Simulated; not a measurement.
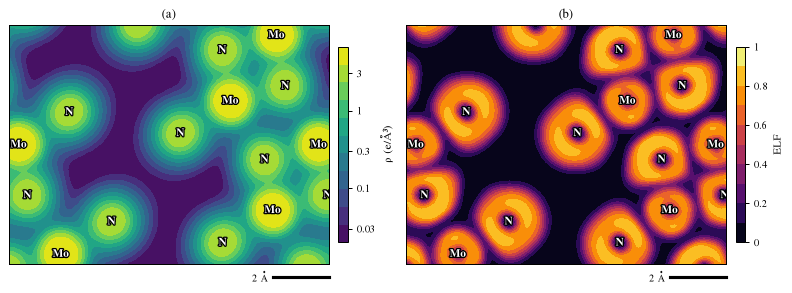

The picture shows: MoN2. (a) valence pseudo-density; (b) ELF on the (010) plane of the conventional cell.

Space group C2/m; a structure from a database of computed crystals, not necessarily the ambient phase.

These are results of Kohn-Sham DFT of a periodic cell, revPBE, built-in PAW, not measurements.

Interpret the plot.

Answer. The plane passes through Mo and N nuclei. Mo–N (1.83 Å): the density is about 1.5 e/Å³ at the midpoint; the ELF peaks at about 0.80 in the valence shell of N, 0.5 Å from its nucleus, and drops to about 0.35 between the two atoms. Between the atoms the lowest density in this plane is 0.01 e/Å³. The features right at Mo lie inside the PAW spheres, where the map follows smoothed inner orbitals and isn't to be read closely.

Run time: the revPBE cell relaxation behind this (6 atoms in its input) took 48 s of wall time on 2 threads of AMD EPYC 9R45 (Zen 5), with a peak memory of 0.57 GiB. The host was shared with other jobs. The program was a development build.
